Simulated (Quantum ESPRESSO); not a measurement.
# Run report: CO2, band-structure run (part 1 of 3)

The run: band-structure run of CO2 (6 atoms in the cell). Method and program: Kohn-Sham DFT of a periodic cell, PBEsol, GBRV 1.5 PBEsol, no spin polarisation (Quantum ESPRESSO 7.5).

The structure derives from a Materials Project entry.

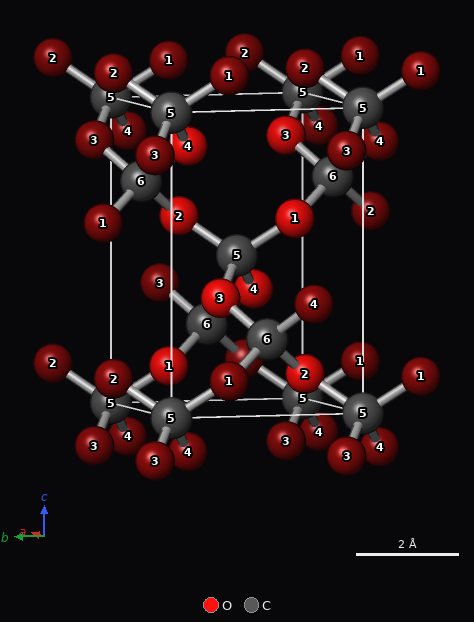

**Figure 1.** The structure (ball-and-stick view of the cell 2 times as large as that of the calculation, set on its symmetry axes, seen at an oblique angle; neighbours outside the cell are drawn fainter; atoms are numbered from 1 in the order of the input). An atom can appear more than once, as a periodic image.

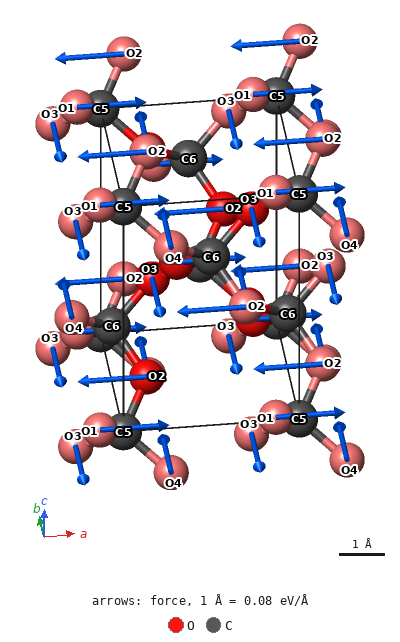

**Figure 2.** Forces on the atoms as blue arrows (ball-and-stick view of the cell 2 times as large as that of the calculation, set on its symmetry axes, seen at an oblique angle; neighbours outside the cell are drawn fainter; atoms are numbered from 1 in the order of the input). The largest act on all 4 O atoms (0.13 eV/Å). The geometry is not a stationary point of this energy.

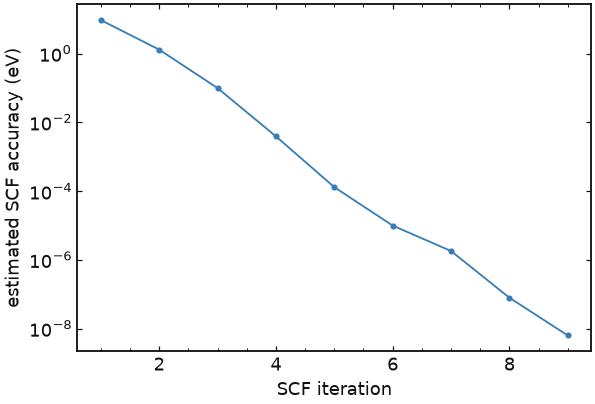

**Figure 3.** Convergence of the self-consistent field: estimated SCF accuracy against the iteration. The field takes 9 iterations in all.

The input that produced these results follows, with the program's output.

## The input
```
&CONTROL
  calculation = 'scf'
  prefix = 'pwscf'
  outdir = './tmp'
  pseudo_dir = './pseudo'
  tprnfor = .true.
  tstress = .true.
  disk_io = 'low'
/
&SYSTEM
  ibrav = 0
  celldm(1) = 8
  nat = 6
  ntyp = 2
  ecutwfc = 45
  ecutrho = 360
  nbnd = 24
  occupations = 'smearing'
  smearing = 'fd'
  degauss = 0.00367493
/
&ELECTRONS
  conv_thr = 1.2d-09
  electron_maxstep = 120
  mixing_beta = 0.5
/
ATOMIC_SPECIES
O     15.9990 o_pbesol_v1.2.uspp.F.UPF
C     12.0110 c_pbesol_v1.2.uspp.F.UPF
CELL_PARAMETERS alat
 -0.4664616501130   0.4664616501130   0.7119680179672
  0.4664616501130  -0.4664616501130   0.7119680179672
  0.4664616501130   0.4664616501130  -0.7119680179672
ATOMIC_POSITIONS crystal
O      0.8750000000    0.9597980000    0.5847980000
O      0.3750000000    0.2902020000    0.4152020000
O      0.0402020000    0.6250000000    0.9152020000
O      0.7097980000    0.1250000000    0.0847980000
C      0.0000000000    0.0000000000    0.0000000000
C      0.7500000000    0.2500000000    0.5000000000
K_POINTS automatic
9 9 9 0 0 0
```

## File bands.in
```
&CONTROL
  calculation = 'bands'
  prefix = 'pwscf'
  outdir = './tmp'
  pseudo_dir = './pseudo'
  disk_io = 'low'
  verbosity = 'high'
/
&SYSTEM
  ibrav = 0
  celldm(1) = 8
  nat = 6
  ntyp = 2
  ecutwfc = 45
  ecutrho = 360
  nbnd = 24
  occupations = 'smearing'
  smearing = 'fd'
  degauss = 0.00367493
/
&ELECTRONS
  conv_thr = 1d-08
  electron_maxstep = 120
  mixing_beta = 0.5
  diago_full_acc = .true.
  startingwfc = 'random'
/
ATOMIC_SPECIES
O     15.9990 o_pbesol_v1.2.uspp.F.UPF
C     12.0110 c_pbesol_v1.2.uspp.F.UPF
CELL_PARAMETERS alat
 -0.4664616501130   0.4664616501130   0.7119680179672
  0.4664616501130  -0.4664616501130   0.7119680179672
  0.4664616501130   0.4664616501130  -0.7119680179672
ATOMIC_POSITIONS crystal
O      0.8750000000    0.9597980000    0.5847980000
O      0.3750000000    0.2902020000    0.4152020000
O      0.0402020000    0.6250000000    0.9152020000
O      0.7097980000    0.1250000000    0.0847980000
C      0.0000000000    0.0000000000    0.0000000000
C      0.7500000000    0.2500000000    0.5000000000
K_POINTS crystal
60
 0.0000000000  0.0000000000  0.0000000000 1
 0.0714285714 -0.0714285714  0.0000000000 1
 0.1428571429 -0.1428571429  0.0000000000 1
 0.2142857143 -0.2142857143  0.0000000000 1
 0.2857142857 -0.2857142857  0.0000000000 1
 0.3571428571 -0.3571428571  0.0000000000 1
 0.4285714286 -0.4285714286  0.0000000000 1
 0.5000000000 -0.5000000000  0.0000000000 1
 0.5000000000 -0.5000000000  0.0715417678 1
 0.5000000000 -0.5000000000  0.1430835357 1
 0.5000000000 -0.5000000000  0.2146253035 1
 0.4524375506 -0.4524375506  0.2621877529 1
 0.4048751012 -0.4048751012  0.3097502023 1
 0.3573126517 -0.3573126517  0.3573126517 1
 0.3126485703 -0.3126485703  0.3126485703 1
 0.2679844888 -0.2679844888  0.2679844888 1
 0.2233204073 -0.2233204073  0.2233204073 1
 0.1786563259 -0.1786563259  0.1786563259 1
 0.1339922444 -0.1339922444  0.1339922444 1
 0.0893281629 -0.0893281629  0.0893281629 1
 0.0446640815 -0.0446640815  0.0446640815 1
 0.0000000000  0.0000000000  0.0000000000 1
 0.0714285714  0.0714285714 -0.0714285714 1
 0.1428571429  0.1428571429 -0.1428571429 1
 0.2142857143  0.2142857143 -0.2142857143 1
 0.2857142857  0.2857142857 -0.2857142857 1
 0.3571428571  0.3571428571 -0.3571428571 1
 0.4285714286  0.4285714286 -0.4285714286 1
 0.5000000000  0.5000000000 -0.5000000000 1
 0.5475624494  0.4524375506 -0.4524375506 1
 0.5951248988  0.4048751012 -0.4048751012 1
 0.6426873483  0.3573126517 -0.3573126517 1
 0.6070155112  0.2679844888 -0.2679844888 1
 0.5713436741  0.1786563259 -0.1786563259 1
 0.5356718371  0.0893281629 -0.0893281629 1
 0.5000000000  0.0000000000  0.0000000000 1
 0.5416666667 -0.0416666667 -0.0416666667 1
 0.5833333333 -0.0833333333 -0.0833333333 1
 0.6250000000 -0.1250000000 -0.1250000000 1
 0.6666666667 -0.1666666667 -0.1666666667 1
 0.7083333333 -0.2083333333 -0.2083333333 1
 0.7500000000 -0.2500000000 -0.2500000000 1
 0.7558957828 -0.1725624494 -0.2916666667 1
 0.7617915655 -0.0951248988 -0.3333333333 1
 0.7676873483 -0.0176873483 -0.3750000000 1
 0.7735831310  0.0597502023 -0.4166666667 1
 0.7794789138  0.1371877529 -0.4583333333 1
 0.7853746965  0.2146253035 -0.5000000000 1
 0.7378122471  0.2621877529 -0.5000000000 1
 0.6902497977  0.3097502023 -0.5000000000 1
 0.6426873483  0.3573126517 -0.5000000000 1
 0.5951248988  0.4048751012 -0.5000000000 1
 0.5475624494  0.4524375506 -0.5000000000 1
 0.5000000000  0.5000000000 -0.5000000000 1
 0.5000000000 -0.5000000000  0.0000000000 1
 0.5500000000 -0.4500000000 -0.0500000000 1
 0.6000000000 -0.4000000000 -0.1000000000 1
 0.6500000000 -0.3500000000 -0.1500000000 1
 0.7000000000 -0.3000000000 -0.2000000000 1
 0.7500000000 -0.2500000000 -0.2500000000 1
```

Launched with:
```bash
OMP_NUM_THREADS=1 mpirun -n 2 pw.x -nk 2 -in pw.in > pw.out
OMP_NUM_THREADS=1 mpirun -n 2 pw.x -nk 2 -in bands.in > bands.out
```

## What the program printed
```
This program is part of the open-source Quantum ESPRESSO suite
     for quantum simulation of materials; please cite
         "P. Giannozzi et al., J. Phys.:Condens. Matter 21 395502 (2009);
         "P. Giannozzi et al., J. Phys.:Condens. Matter 29 465901 (2017);
         "P. Giannozzi et al., J. Chem. Phys. 152 154105 (2020);
          URL
     in publications or presentations arising from this work. More details at

     Message from routine setup:
     using ibrav=0 with symmetry is DISCOURAGED, use correct ibrav instead

     K-points division:     npool     =       2
     Subspace diagonalization in iterative solution of the eigenvalue problem:
     a serial algorithm will be used

     G-vector sticks info
     --------------------
     sticks:   dense  smooth     PW     G-vecs:    dense   smooth      PW
     Sum        1721     863    277                36619    12897    2293

     Using Slab Decomposition

     bravais-lattice index     =            0
     lattice parameter (alat)  =       8.0000  a.u.
     unit-cell volume          =     317.2651 (a.u.)^3
     number of atoms/cell      =            6
     number of atomic types    =            2
     number of electrons       =        32.00
     number of Kohn-Sham states=           24
     kinetic-energy cutoff     =      45.0000  Ry
     charge density cutoff     =     360.0000  Ry
     scf convergence threshold =      1.2E-09
     mixing beta               =       0.5000
     number of iterations used =            8  plain     mixing
     Exchange-correlation= SLA  PW   PSX  PSC
                           (   1   4  10   8   0   0   0)

     celldm(1)=   8.000000  celldm(2)=   0.000000  celldm(3)=   0.000000
     celldm(4)=   0.000000  celldm(5)=   0.000000  celldm(6)=   0.000000

     crystal axes: (cart. coord. in units of alat)
               a(1) = (  -0.466462   0.466462   0.711968 )
               a(2) = (   0.466462  -0.466462   0.711968 )
               a(3) = (   0.466462   0.466462  -0.711968 )

     reciprocal axes: (cart. coord. in units 2 pi/alat)
               b(1) = (  0.000000  1.071899  0.702279 )
               b(2) = (  1.071899  0.000000  0.702279 )
               b(3) = (  1.071899  1.071899  0.000000 )

     PseudoPot. # 1 for O  read from file:
     o_pbesol_v1.2.uspp.F.UPF
     Pseudo is Ultrasoft + core correction, Zval =  6.0
     Generated by new atomic code, or converted to UPF format
     Using radial grid of  737 points,  5 beta functions with:
                l(1) =   0
                l(2) =   0
                l(3) =   1
                l(4) =   1
                l(5) =   2
     Q(r) pseudized with  8 coefficients,  rinner =    0.900   0.900   0.900
                                                       0.900   0.900

     PseudoPot. # 2 for C  read from file:
     c_pbesol_v1.2.uspp.F.UPF
     Pseudo is Ultrasoft + core correction, Zval =  4.0
     Generated by new atomic code, or converted to UPF format
     Using radial grid of  721 points,  4 beta functions with:
                l(1) =   0
                l(2) =   0
                l(3) =   1
                l(4) =   1
     Q(r) pseudized with  8 coefficients,  rinner =    1.100   1.100   1.100

     atomic species   valence    mass     pseudopotential
     O                 6.00    15.99900     O ( 1.00)
     C                 4.00    12.01100     C ( 1.00)

      8 Sym. Ops. (no inversion) found ( 4 have fractional translation)

   Cartesian axes

     site n.     atom                  positions (alat units)
         1        O      tau(   1) = (   0.3123409   0.2332308   0.8899600  )
         2        O      tau(   2) = (   0.1541208   0.2332308   0.1779920  )
         3        O      tau(   3) = (   0.6996925   0.1541208  -0.1779920  )
         4        O      tau(   4) = (  -0.2332308   0.3123409   0.5339760  )
         5        C      tau(   5) = (   0.0000000   0.0000000   0.0000000  )
         6        C      tau(   6) = (   0.0000000   0.4664617   0.3559840  )

     number of k points=    75  Fermi-Dirac smearing, width (Ry)=  0.0037
                       cart. coord. in units 2pi/alat
        k(    1) = (   0.0000000   0.0000000   0.0000000), wk =   0.0027435
        k(    2) = (   0.1190999   0.1190999   0.0000000), wk =   0.0109739
        k(    3) = (   0.2381999   0.2381999   0.0000000), wk =   0.0109739
        k(    4) = (   0.3572998   0.3572998   0.0000000), wk =   0.0109739
        k(    5) = (   0.4763998   0.4763998   0.0000000), wk =   0.0109739
        k(    6) = (   0.1190999   0.0000000   0.0780310), wk =   0.0219479
        k(    7) = (   0.2381999   0.1190999   0.0780310), wk =   0.0438957
        k(    8) = (   0.3572998   0.2381999   0.0780310), wk =   0.0438957
        k(    9) = (   0.4763998   0.3572998   0.0780310), wk =   0.0438957
        k(   10) = (   0.5954997   0.4763998   0.0780310), wk =   0.0219479
        k(   11) = (   0.2381999   0.0000000   0.1560619), wk =   0.0219479
        k(   12) = (   0.3572998   0.1190999   0.1560619), wk =   0.0438957
        k(   13) = (   0.4763998   0.2381999   0.1560619), wk =   0.0438957
        k(   14) = (   0.5954997   0.3572998   0.1560619), wk =   0.0438957
        k(   15) = (   0.1190999  -0.1190999   0.1560619), wk =   0.0219479
        k(   16) = (   0.3572998   0.0000000   0.2340929), wk =   0.0219479
        k(   17) = (   0.4763998   0.1190999   0.2340929), wk =   0.0438957
        k(   18) = (   0.5954997   0.2381999   0.2340929), wk =   0.0438957
        k(   19) = (   0.7145997   0.3572998   0.2340929), wk =   0.0219479
        k(   20) = (   0.1190999  -0.2381999   0.2340929), wk =   0.0438957
        k(   21) = (   0.4763998   0.0000000   0.3121239), wk =   0.0219479
        k(   22) = (   0.5954997   0.1190999   0.3121239), wk =   0.0438957
        k(   23) = (   0.7145997   0.2381999   0.3121239), wk =   0.0438957
        k(   24) = (   0.1190999  -0.3572998   0.3121239), wk =   0.0438957
        k(   25) = (   0.2381999  -0.2381999   0.3121239), wk =   0.0219479
        k(   26) = (   0.2381999   0.2381999   0.1560619), wk =   0.0219479
        k(   27) = (   0.3572998   0.3572998   0.1560619), wk =   0.0219479
        k(   28) = (   0.4763998   0.4763998   0.1560619), wk =   0.0219479
        k(   29) = (  -0.0000000  -0.0000000   0.1560619), wk =   0.0054870
        k(   30) = (   0.3572998   0.2381999   0.2340929), wk =   0.0438957
        k(   31) = (   0.4763998   0.3572998   0.2340929), wk =   0.0438957
        k(   32) = (   0.5954997   0.4763998   0.2340929), wk =   0.0219479
        k(   33) = (   0.0000000  -0.1190999   0.2340929), wk =   0.0219479
        k(   34) = (   0.4763998   0.2381999   0.3121239), wk =   0.0438957
        k(   35) = (   0.5954997   0.3572998   0.3121239), wk =   0.0438957
        k(   36) = (  -0.0000000  -0.2381999   0.3121239), wk =   0.0219479
        k(   37) = (   0.1190999  -0.1190999   0.3121239), wk =   0.0219479
        k(   38) = (   0.7145997   0.3572998   0.3901549), wk =   0.0219479
        k(   39) = (   0.0000000  -0.3572998   0.3901549), wk =   0.0219479
        k(   40) = (   0.1190999  -0.2381999   0.3901549), wk =   0.0438957
        k(   41) = (  -0.0000000   0.5954997  -0.2340929), wk =   0.0219479
        k(   42) = (  -0.9527995  -0.3572998  -0.2340929), wk =   0.0438957
        k(   43) = (  -0.8336996  -0.2381999  -0.2340929), wk =   0.0219479
        k(   44) = (  -0.0000000   0.4763998  -0.1560619), wk =   0.0219479
        k(   45) = (   0.1190999   0.5954997  -0.1560619), wk =   0.0438957
        k(   46) = (  -0.8336996  -0.3572998  -0.1560619), wk =   0.0438957
        k(   47) = (  -0.0000000   0.3572998  -0.0780310), wk =   0.0219479
        k(   48) = (   0.1190999   0.4763998  -0.0780310), wk =   0.0438957
        k(   49) = (   0.2381999   0.5954997  -0.0780310), wk =   0.0438957
        k(   50) = (  -0.7145997  -0.3572998  -0.0780310), wk =   0.0219479
        k(   51) = (  -0.0000000   0.2381999  -0.0000000), wk =   0.0109739
        k(   52) = (   0.1190999   0.3572998  -0.0000000), wk =   0.0219479
        k(   53) = (   0.2381999   0.4763998  -0.0000000), wk =   0.0219479
        k(   54) = (   0.3572998   0.5954997  -0.0000000), wk =   0.0219479
        k(   55) = (   0.4763998   0.4763998   0.3121239), wk =   0.0219479
        k(   56) = (   0.0000000   0.0000000   0.3121239), wk =   0.0054870
        k(   57) = (  -0.0000000  -0.1190999   0.3901549), wk =   0.0219479
        k(   58) = (   0.0000000  -0.2381999   0.4681858), wk =   0.0219479
        k(   59) = (   0.1190999  -0.1190999   0.4681858), wk =   0.0219479
```

A run of the PBEsol band structure behind this (6 atoms in its input) took 25 s (wall time) on 2 MPI ranks of Intel Xeon 6975P-C (Granite Rapids). The host was shared, so the time is rough.
